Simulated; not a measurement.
**Single-point calculation, with input and output: CoPtO2 (part 2 of 2)**

The same run, continued: CoPtO2 (R-3m, 4 atoms in the cell); DFT, PBE+U, PAW with the program's default frozen-core files, scalar-relativistic, Ueff = 8 eV on Co d; Ueff = 8 eV on Pt d, spin-polarised; cutoff 420 eV, 12×12×12 k-mesh, Fermi–Dirac smearing of 0.05 eV, collinear spins. The structure derives from a Materials Project entry. It belongs to a series of runs on one base structure; here: U = 8 eV on Co d and Pt d, PAW files.

Geometry of the input (Å; fractional positions):
```
1.4123  0.8154  5.9394
-1.4123  0.8154  5.9394
0.0000  -1.6307  5.9394
Co 0.5000  0.5000  0.5000
Pt 0.0000  0.0000  0.0000
O  0.8878  0.8878  0.8878
O  0.1122  0.1122  0.1122
```

**What the program printed, continued**
```
k-points: 868 of 1728 (time reversal used)
Starting moments: Σ|m| = 3.6 μB on 2 of 4 sites
SCF iter   1: F=—  HF=-18772.727459 eV  |F-HF|=—  |Δ(HF+E_count)|=         —  Δρ=1.98e-1 (↑6.41e-2 ↓1.98e-1)  dr2=2.05e1  dr2_m=2.29e0  M=1.935 μB ∫|m|=1.953 μB  β_m=0.30  ethr=3.10e-3  ⟨swp⟩=5.4  Hψ=194398  notcnv=0
preconditioner: auto → Kerker (q_TF=auto, 2.791 Å⁻¹)  [metal: Δε(μ)=0.003 eV  Ē_g=14.347 eV  σ=0.050 eV  W_gap=0.01  n_scr=16 (ndim 8)  ℏωp=32.3 eV  f_vac=0.000  D(μ)=3.36/eV (n_scr^D=42)]
spin=Collinear: Kerker preconditioning applied to the charge; magnetization (m = ρ↑ − ρ↓) channel mixes plain (no charge-response kernel on spin).
SCF iter   2: F=—  HF=-18772.181442 eV  |F-HF|=—  |Δ(HF+E_count)|=   5.46e-1  Δρ=1.40e-1 (↑4.85e-2 ↓1.40e-1)  dr2=5.99e0  dr2_m=2.19e0  M=3.862 μB ∫|m|=3.863 μB  β_m=0.25  ethr=3.10e-3  ⟨swp⟩=3.0  Hψ=122625  notcnv=0  defer=3455
SCF iter   3: F=—  HF=-18772.016232 eV  |F-HF|=—  |Δ(HF+E_count)|=   1.65e-1  Δρ=6.97e-2 (↑3.67e-2 ↓6.97e-2)  dr2=1.17e0  dr2_m=7.06e-1  M=3.568 μB ∫|m|=3.568 μB  β_m=0.21  ethr=3.10e-3  ⟨swp⟩=2.1  Hψ=91089  notcnv=0  defer=3062
SCF iter   4: F=—  HF=-18772.584098 eV  |F-HF|=—  |Δ(HF+E_count)|=   5.68e-1  Δρ=6.88e-2 (↑3.58e-2 ↓6.88e-2)  dr2=9.82e-1  dr2_m=7.15e-1  M=3.770 μB ∫|m|=3.772 μB  β_m=0.81  ethr=2.48e-3  ⟨swp⟩=1.9  Hψ=63408  notcnv=0  defer=3080
SCF iter   5: F=—  HF=-18774.422744 eV  |F-HF|=—  |Δ(HF+E_count)|=    1.84e0  Δρ=8.45e-2 (↑2.77e-2 ↓8.45e-2)  dr2=2.61e0  dr2_m=6.98e-1  M=4.152 μB ∫|m|=4.156 μB  β_m=0.91  ethr=2.09e-3  ⟨swp⟩=2.1  Hψ=77976  notcnv=0  defer=3419
SCF iter   6: F=—  HF=-18774.202100 eV  |F-HF|=—  |Δ(HF+E_count)|=   2.21e-1  Δρ=4.75e-2 (↑9.04e-3 ↓4.75e-2)  dr2=9.91e-1  dr2_m=1.57e-1  M=4.153 μB ∫|m|=4.158 μB  β_m=0.85  ethr=2.09e-3  ⟨swp⟩=2.4  Hψ=98698  notcnv=0  defer=4076
SCF iter   7: F=—  HF=-18774.196366 eV  |F-HF|=—  |Δ(HF+E_count)|=   5.73e-3  Δρ=3.26e-2 (↑5.04e-3 ↓3.26e-2)  dr2=4.66e-1  dr2_m=8.76e-2  M=4.153 μB ∫|m|=4.158 μB  β_m=0.93  ethr=2.09e-3  ⟨swp⟩=2.0  Hψ=70960  notcnv=0  defer=4259
SCF iter   8: F=—  HF=-18774.292031 eV  |F-HF|=—  |Δ(HF+E_count)|=   9.57e-2  Δρ=1.43e-2 (↑3.11e-3 ↓1.43e-2)  dr2=1.24e-1  dr2_m=1.57e-2  M=4.153 μB ∫|m|=4.159 μB  β_m=0.96  ethr=9.91e-4  ⟨swp⟩=2.0  Hψ=58306  notcnv=0  defer=4334
SCF iter   9: F=—  HF=-18774.314489 eV  |F-HF|=—  |Δ(HF+E_count)|=         —  Δρ=6.50e-3 (↑3.43e-3 ↓6.50e-3)  dr2=3.60e-2  dr2_m=6.42e-3  M=4.153 μB ∫|m|=4.159 μB  β_m=0.96  ethr=2.63e-4  ⟨swp⟩=2.0  Hψ=75546  notcnv=0  defer=4337
Mixer restart at iter 9: flushing history
SCF iter  10: F=—  HF=-18772.107321 eV  |F-HF|=—  |Δ(HF+E_count)|=         —  Δρ=9.33e-3 (↑1.58e-3 ↓9.33e-3)  dr2=2.66e-2  dr2_m=7.43e-3  M=4.153 μB ∫|m|=4.157 μB  β_m=1.00  ethr=7.66e-5  ⟨swp⟩=2.4  Hψ=77890  notcnv=0  defer=4334
Mixer restart at iter 10: flushing history
SCF iter  11: F=—  HF=-18774.327605 eV  |F-HF|=—  |Δ(HF+E_count)|=    2.22e0  Δρ=4.63e-3 (↑3.77e-3 ↓4.63e-3)  dr2=1.50e-2  dr2_m=2.97e-4  M=4.153 μB ∫|m|=4.158 μB  β_m=0.96  ethr=1.06e-4  ⟨swp⟩=2.2  Hψ=112247  notcnv=0  defer=4136
SCF iter  12: F=—  HF=-18774.333660 eV  |F-HF|=—  |Δ(HF+E_count)|=   6.05e-3  Δρ=7.33e-3 (↑4.25e-3 ↓7.33e-3)  dr2=2.89e-2  dr2_m=1.25e-3  M=4.151 μB ∫|m|=4.157 μB  β_m=0.62  ethr=3.18e-5  ⟨swp⟩=2.3  Hψ=112652  notcnv=0  defer=3899
SCF iter  13: F=—  HF=-18774.324777 eV  |F-HF|=—  |Δ(HF+E_count)|=   8.88e-3  Δρ=5.81e-4 (↑5.81e-4 ↓5.64e-4)  dr2=1.23e-3  dr2_m=2.26e-5  M=4.153 μB ∫|m|=4.158 μB  β_m=0.85  ethr=3.18e-5  ⟨swp⟩=2.0  Hψ=102359  notcnv=0  defer=3899
SCF iter  14: F=—  HF=-18774.324847 eV  |F-HF|=—  |Δ(HF+E_count)|=   6.96e-5  Δρ=8.35e-4 (↑3.09e-4 ↓8.35e-4)  dr2=9.38e-4  dr2_m=3.49e-5  M=4.153 μB ∫|m|=4.159 μB  β_m=0.93  ethr=2.61e-6  ⟨swp⟩=2.5  Hψ=79340  notcnv=0  defer=3899
SCF iter  15: F=—  HF=-18774.324655 eV  |F-HF|=—  |Δ(HF+E_count)|=   1.92e-4  Δρ=2.19e-4 (↑2.05e-4 ↓2.19e-4)  dr2=1.24e-4  dr2_m=1.65e-6  M=4.152 μB ∫|m|=4.158 μB  β_m=0.95  ethr=2.00e-6  ⟨swp⟩=2.2  Hψ=70360  notcnv=0  defer=3899
SCF iter  16: F=—  HF=-18774.324641 eV  |F-HF|=—  |Δ(HF+E_count)|=   1.40e-5  Δρ=4.25e-4 (↑9.82e-5 ↓4.25e-4)  dr2=7.79e-5  dr2_m=1.29e-5  M=4.152 μB ∫|m|=4.158 μB  β_m=0.97  ethr=2.65e-7  ⟨swp⟩=2.1  Hψ=72641  notcnv=0  defer=3899
SCF iter  17: F=—  HF=-18774.324634 eV  |F-HF|=—  |Δ(HF+E_count)|=   6.64e-6  Δρ=4.32e-5 (↑3.38e-5 ↓4.32e-5)  dr2=2.46e-6  dr2_m=4.05e-8  M=4.152 μB ∫|m|=4.158 μB  β_m=0.99  ethr=1.66e-7  ⟨swp⟩=2.0  Hψ=72855  notcnv=0  defer=3899
SCF iter  18: F=—  HF=-18783.678079 eV  |F-HF|=—  |Δ(HF+E_count)|=         —  Δρ=1.03e-1 (↑6.19e-4 ↓1.03e-1)  dr2=8.42e-1  dr2_m=9.96e-1  M=4.146 μB ∫|m|=4.148 μB  β_m=1.00  ethr=5.24e-9  ⟨swp⟩=2.0  Hψ=90105  notcnv=0  defer=3899
Mixer restart at iter 18: flushing history
SCF iter  19: F=—  HF=-18774.314079 eV  |F-HF|=—  |Δ(HF+E_count)|=    9.36e0  Δρ=7.51e-3 (↑5.79e-3 ↓7.51e-3)  dr2=3.90e-2  dr2_m=6.55e-4  M=4.144 μB ∫|m|=4.146 μB  β_m=0.99  ethr=1.06e-4  ⟨swp⟩=3.1  Hψ=119924  notcnv=0  defer=3899
SCF iter  20: F=—  HF=-18774.310580 eV  |F-HF|=—  |Δ(HF+E_count)|=   3.50e-3  Δρ=2.92e-3 (↑2.09e-3 ↓2.92e-3)  dr2=8.36e-3  dr2_m=1.61e-4  M=4.140 μB ∫|m|=4.141 μB  β_m=0.99  ethr=8.29e-5  ⟨swp⟩=2.1  Hψ=107377  notcnv=0  defer=4157
SCF iter  21: F=—  HF=-18774.312713 eV  |F-HF|=—  |Δ(HF+E_count)|=   2.13e-3  Δρ=4.52e-3 (↑2.16e-3 ↓4.52e-3)  dr2=9.74e-3  dr2_m=6.72e-4  M=4.144 μB ∫|m|=4.146 μB  β_m=0.77  ethr=1.78e-5  ⟨swp⟩=2.0  Hψ=98381  notcnv=0  defer=4157
SCF iter  22: F=—  HF=-18774.310727 eV  |F-HF|=—  |Δ(HF+E_count)|=   1.99e-3  Δρ=8.77e-4 (↑4.08e-4 ↓8.77e-4)  dr2=4.67e-4  dr2_m=4.96e-5  M=4.141 μB ∫|m|=4.142 μB  β_m=0.89  ethr=1.78e-5  ⟨swp⟩=2.0  Hψ=98261  notcnv=0  defer=4161
SCF iter  23: F=—  HF=-18774.311296 eV  |F-HF|=—  |Δ(HF+E_count)|=         —  Δρ=4.43e-4 (↑1.28e-4 ↓4.43e-4)  dr2=6.26e-5  dr2_m=1.54e-5  M=4.140 μB ∫|m|=4.142 μB  ethr=9.93e-7  ⟨swp⟩=2.1  Hψ=83161  notcnv=0  defer=4161
Mixer restart at iter 23: flushing history
SCF iter  24: F=—  HF=-18774.324634 eV  |F-HF|=—  |Δ(HF+E_count)|=         —  Δρ=2.75e-5 (↑1.57e-5 ↓2.75e-5)  dr2=4.93e-7  dr2_m=2.26e-8  M=4.152 μB ∫|m|=4.158 μB  β_m=0.89  ethr=5.24e-9  ⟨swp⟩=4.3  Hψ=160232  notcnv=0  defer=3686
SCF iter  25: F=—  HF=-18774.324634 eV  |F-HF|=—  |Δ(HF+E_count)|=   1.10e-8  Δρ=1.82e-5 (↑9.88e-6 ↓1.82e-5)  dr2=1.92e-7  dr2_m=9.97e-9  M=4.152 μB ∫|m|=4.158 μB  β_m=0.74  ethr=1.05e-9  ⟨swp⟩=2.0  Hψ=105622  notcnv=0  defer=3558
iter 26 met the thresholds in force, and the SCF goes on: an eigenvalue changes by 1.41 meV, over its tolerance of 0.50 meV (output.eigenvalues, Limitations)
SCF iter  26: F=-18774.324634 eV  HF=-18774.324634 eV  |F-HF|=5.69e-8  |Δ(HF+E_count)|=   3.92e-8  Δρ=5.90e-6 (↑4.50e-6 ↓5.90e-6)  dr2=7.40e-8  dr2_m=7.18e-10  M=4.152 μB ∫|m|=4.158 μB  β_m=0.77  ethr=2.13e-10  ⟨swp⟩=6.2  Hψ=210509  notcnv=0
SCF iter  27: F=-18774.324634 eV  HF=-18774.324634 eV  |F-HF|=1.36e-8  |Δ(HF+E_count)|=   3.66e-9  Δρ=4.55e-6 (↑1.68e-6 ↓4.55e-6)  dr2=2.17e-8  dr2_m=1.40e-9  M=4.152 μB ∫|m|=4.158 μB  ethr=1.57e-10  ⟨swp⟩=1.9  Hψ=153853  notcnv=0
SCF 2 converged in 27 iterations: F = -18774.324634 eV  dr2 = 2.17e-8
  greatest PAW one-centre occupation: 1.002 electrons in one spin orbital (limit 2), on the Co atom at site 0 (counted from 0), in its partial waves of l = 1
an SCF from ferromagnetic starting moments (3.00, 0.60, 0.00, 0.00 Bohr magnetons, atom by atom) closed no lower than the state that the run had reached (+1051.62 meV in free energy), which stands; the SCF set out from the atoms and, under a Hubbard term, can stand on another filling of the shells than the run's state, so that by this SCF it is not known whether that order lies lower
SCF converged after 30 iterations
Magnetization: 0.1517 μB (23.5758 up, 23.4242 down)
Absolute magnetization: 0.2105 μB (∫|ρ↑−ρ↓|, with the PAW one-centre terms)
Spin contamination: 0.0035 ħ² per cell (⟨S²⟩ above its minimum at these occupations)
Per-site moments (μB) at R_I (Å): [(-0.007029260835713732, 0.7826291999317879), (0.10492683355740284, 0.8249929496042441), (-0.006672616197854483, 0.7826291999317879), (-0.006672616197854497, 0.782629199931788)]
Free energy (F): -18775.376250 eV
Harris-Foulkes:  -18775.376250 eV  (|F-HF|=8.73e-11)
Internal energy: -18775.374058 eV  (E = F + TS)
E sigma→0 (E₀):  -18775.375154 eV
Entropy (-TS):   -0.002193 eV (-0.548 meV/atom)
Fermi energy:    16.093114 eV
--- Per-component energies (eV) ---
  E_band       = -525.826280
  E_kinetic    = 1441.961689
  E_local      = -5685.528409  (includes V_loc(G=0)·N_el)
  E_nonlocal   = 750.639818
  E_hartree    = 2276.779745
  E_xc         = -567.133970
  E_vxc        = -694.854949  (∫ρ·V_xc dr)
  E_hubbard    = 6.231186  (on-site DFT+U / exact-exchange correction)
  E_vhub       = -51.942224  (the Hubbard potential's part of the band-sum identity)
  E_paw        = -11281.577941  (= ΣΔE_a)
  E_vpaw       = -839.666589  (= ΣTr[D̂ρ^β])
  E_aug_tail   = 0.005037  (compensation charges beyond the density's cutoff)
  E_ewald      = -5716.751213
  E_smearing   = -0.002193  (= −TS)
  E_closure    = 0.000000  (closes the sum)
  Σ components = -18775.376250   (vs F -18775.376250, Δ=0.00e0)
--- Forces (eV/Å), atoms counted from 1 ---
  atom   1  Co     0.00000000     0.00000000    -0.00000000
  atom   2  Pt    -0.00000000     0.00000000     0.00000000
  atom   3  O      0.00000000     0.00000000    -0.21744671
  atom   4  O      0.00000000    -0.00000000     0.21744671
  max |Σ_I F_I| component: 2.78e-17 eV/Å
--- Stress (GPa, compression-positive) ---
       12.181445       0.000000       0.000000
        0.000000      12.181445       0.000000
       -0.000000       0.000000      12.925834
  P = ⅓ Tr σ = 12.4296 GPa (124.296 kbar)
--- Band table (eV; the first three rows and the last of 378) ---
  k-point 0 ↑: bands = ["-81.1726", "-80.1899", "-43.4710", "-43.4710", "-43.3599", "-36.0697", "-35.0158", "-35.0158", "-5.1300", "-3.1039", "6.0608", "8.7676", "8.7676", "9.7452", "10.3295", "10.3295", "10.7522", "10.7522", "11.2529", "12.0600", "12.5119", "12.5119", "13.2619", "13.2619", "18.4336", "18.4336", "19.3833", "22.2090", "25.4306", "28.0549"]
  k-point 1 ↑: bands = ["-81.1714", "-80.1894", "-43.4761", "-43.4722", "-43.3592", "-36.0680", "-35.0364", "-35.0211", "-5.0457", "-3.0953", "6.1734", "8.5559", "8.8397", "9.8917", "10.2222", "10.4796", "10.5222", "10.7168", "11.2196", "12.2291", "12.3247", "12.4328", "13.1330", "13.3948", "18.2709", "18.3951", "19.5091", "22.6355", "25.6242", "28.4006"]
  k-point 2 ↑: bands = ["-81.1688", "-80.1877", "-43.4900", "-43.4755", "-43.3572", "-36.0626", "-35.0921", "-35.0354", "-4.8067", "-3.0706", "6.4907", "8.0593", "9.0435", "9.6540", "9.8592", "10.5097", "10.5253", "11.0267", "11.3661", "11.9912", "12.1035", "12.5191", "13.0008", "13.5617", "17.9442", "18.3050", "19.7828", "23.6710", "26.1661", "29.2972"]
  k-point 188 ↓: bands = ["-81.0913", "-80.1991", "-43.4737", "-43.4737", "-43.3826", "-35.9383", "-34.9362", "-34.9362", "-4.8975", "-3.4636", "7.0207", "8.8843", "8.8843", "9.5412", "10.5469", "10.5469", "10.7000", "10.9536", "10.9536", "11.4276", "11.4276", "12.3945", "14.2662", "14.2662", "18.1605", "18.1605", "21.1277", "21.1374", "25.1300", "28.0283"]
Occupation matrices written to [file]
--- Löwdin populations: 4 sites ---
  site symbol       q [e]    m [muB]
     0     Co     15.8168    -0.0088
     1     Pt     17.6073     0.1684
     2      O      6.7027    -0.0069
     3      O      6.7027    -0.0069
  spilling = 0.003627 (of n_electrons = 47.000000)
--- Occupation matrices: 2 shells (run DFT+U table (all-electron-ortho-atomic); ε = 3.63e-4) ---
  Co0 d_3D: site group D3d (-3m)
  Co0 d_3D up     Tr n = 3.6336  λ = 0.324 0.324 0.995 0.995 0.995  [2× xz 0.33 Eg(1.00) | 3× z2 0.33 Eg(0.67)]
  Co0 d_3D dn     Tr n = 3.6421  λ = 0.328 0.328 0.995 0.995 0.995  [2× xz 0.32 Eg(1.00) | 3× z2 0.33 Eg(0.67)]
  Pt1 d_5D: site group D3d (-3m)
  Pt1 d_5D up     Tr n = 4.4798  λ = 0.549 0.976 0.976 0.990 0.990  [z2 1.00 A1g(1.00) | 2× x2-y2 0.50 Eg(1.00) | 2× xz 0.50 Eg(1.00)]
  Pt1 d_5D dn     Tr n = 4.3457  λ = 0.438 0.964 0.964 0.989 0.989  [z2 1.00 A1g(1.00) | 2× x2-y2 0.50 Eg(1.00) | 2× xz 0.50 Eg(1.00)]
  Tr n, λ and their labels are of the run-group-symmetrised matrices; stabiliser: 12 of 24 elements of G0×{1,Θ} (closed), max defect 4.5e-15 at τ = 7.7e-5
```

**File occupations.tsv**
```
# site	symbol	l	channel	k	occupation	cluster	real_ylm_label	real_ylm_weight	cubic_label	cubic_weight	pseudocubic_irrep	site_irrep	w_site_irrep	cell_site_irrep	w_cell_site_irrep
# projection_atom_Co: [Ne] 3s2 3p6 3d7 4s2
# projection_atom_Pt: [Kr 4d10 4f14] 5s2 5p6 5d9 6s1
# projection_atom_O: [He] 2s2 2p4
# site_irrep/w_site_irrep = the cluster's dominant irrep under the shell's site group (Mulliken, in the setting of the per-shell frame z, x; double-valued rows on a spinor block under rep=spin_orbital) and its weight, the cluster's purity; - without a site group
# cell_site_irrep/w_cell_site_irrep = the same under the site's group on the run's cell, the crystal's operations that keep its lattice, with its own per-shell comment where it differs; - as there, and where that group is no smaller or either group is refused
# per-shell comment: orbit = the lowest-index site symmetry-equivalent to the shell's (equal orbit: frames transported one onto the other, site_irrep comparable row by row); site group = Schoenflies (Hermann-Mauguin) with its order |G| and the Cartesian reference frame z, x its Mulliken setting refers to; rep = the representation it acts by
# run-wide comments: labels = the matrices that occupation, Tr n and the labels are of; stabiliser = how many of the operations of the cell's group, counted once without and once with time reversal, leave the matrices, ahead of any post-hoc average, as they are within tolerance, on spinors without spin-orbit coupling up to a turn of all spins (closed: these form a group); max_defect = the most by which one of these changes a shell's matrix (Frobenius norm, both spins together: an unpolarised matrix counts once for each spin)
# basis = run DFT+U table (all-electron-ortho-atomic)
# labels = run-group-symmetrised matrices
# epsilon = 3.633521e-4 provisional = false under_converged = false
# stabiliser = 12/24 closed max_defect = 4.518680e-15 tolerance = 7.707862e-5
# site 0 Co l=2_3D: orbit=0, site group D3d (-3m), |G|=12, z=[0.000000, 0.000000, 1.000000], x=[1.000000, 0.000000, 0.000000], rep=spin
0	Co	2_3D	up	0	0.323960	0	xz	0.3261	xz	0.3261	-	Eg	1.0000	-	-
0	Co	2_3D	up	1	0.323960	0	xz	0.3261	xz	0.3261	-	Eg	1.0000	-	-
0	Co	2_3D	up	2	0.995120	1	z2	0.3333	z2	0.3333	-	Eg	0.6667	-	-
0	Co	2_3D	up	3	0.995120	1	z2	0.3333	z2	0.3333	-	Eg	0.6667	-	-
0	Co	2_3D	up	4	0.995457	1	z2	0.3333	z2	0.3333	-	Eg	0.6667	-	-
# Tr n = 3.633617
0	Co	2_3D	dn	0	0.327852	0	xz	0.3216	xz	0.3216	-	Eg	1.0000	-	-
0	Co	2_3D	dn	1	0.327852	0	xz	0.3216	xz	0.3216	-	Eg	1.0000	-	-
0	Co	2_3D	dn	2	0.995446	1	z2	0.3333	z2	0.3333	-	Eg	0.6667	-	-
0	Co	2_3D	dn	3	0.995477	1	z2	0.3333	z2	0.3333	-	Eg	0.6667	-	-
0	Co	2_3D	dn	4	0.995477	1	z2	0.3333	z2	0.3333	-	Eg	0.6667	-	-
# Tr n = 3.642103
# site 1 Pt l=2_5D: orbit=1, site group D3d (-3m), |G|=12, z=[0.000000, 0.000000, 1.000000], x=[1.000000, 0.000000, 0.000000], rep=spin
1	Pt	2_5D	up	0	0.548749	0	z2	1.0000	z2	1.0000	-	A1g	1.0000	-	-
1	Pt	2_5D	up	1	0.975823	1	x2-y2	0.4962	x2-y2	0.4962	-	Eg	1.0000	-	-
1	Pt	2_5D	up	2	0.975823	1	x2-y2	0.4962	x2-y2	0.4962	-	Eg	1.0000	-	-
1	Pt	2_5D	up	3	0.989679	2	xz	0.4962	xz	0.4962	-	Eg	1.0000	-	-
1	Pt	2_5D	up	4	0.989679	2	xz	0.4962	xz	0.4962	-	Eg	1.0000	-	-
# Tr n = 4.479752
1	Pt	2_5D	dn	0	0.438291	0	z2	1.0000	z2	1.0000	-	A1g	1.0000	-	-
1	Pt	2_5D	dn	1	0.964324	1	x2-y2	0.4981	x2-y2	0.4981	-	Eg	1.0000	-	-
1	Pt	2_5D	dn	2	0.964324	1	x2-y2	0.4981	x2-y2	0.4981	-	Eg	1.0000	-	-
1	Pt	2_5D	dn	3	0.989370	2	xz	0.4981	xz	0.4981	-	Eg	1.0000	-	-
1	Pt	2_5D	dn	4	0.989370	2	xz	0.4981	xz	0.4981	-	Eg	1.0000	-	-
# Tr n = 4.345678
```

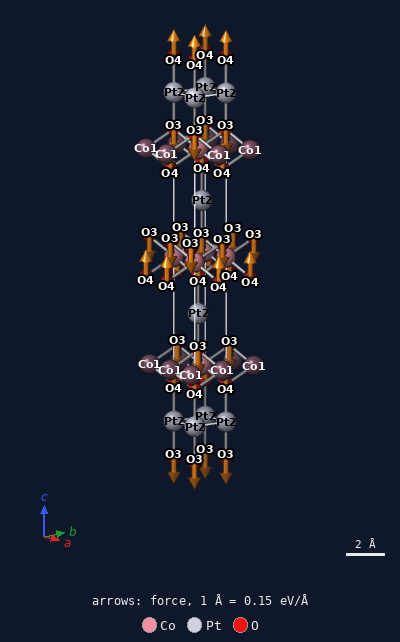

Figure 1. Forces on the atoms as orange arrows (ball-and-stick view of the cell 3 times as large as that of the calculation, set on its symmetry axes, seen slightly off an axis; neighbours outside the cell are drawn fainter; atoms are numbered from 1 in the order of the input). The largest act on O3, O4 (0.22 eV/Å). The geometry is not a stationary point of this energy.

**Key numbers**

| quantity | value |
| --- | --- |
| outcome | converged |
| space group (tolerance 0.01 Å) | R-3m (166) |
| electrons treated | 47 |
| free energy | −18775.3763 eV |
| Fermi energy | 16.093 eV |
| net moment of the cell | 0.15 μB |
| integrated absolute moment | 0.21 μB |
| pressure | 12.43 GPa |
| largest force (length of the vector) | 0.217 eV/Å |
| hardware | 2 threads of Intel Xeon (Granite Rapids), 32 GiB of memory available, shared host |
| wall time | 5.1 min (CPU time 9.9 min) |
| peak memory | 3.5 GiB |

**Notes**

Spin–orbit coupling is left out, which matters for Pt. The cell is under a pressure of 12.4 GPa at this level, so it is not at its volume of zero pressure.
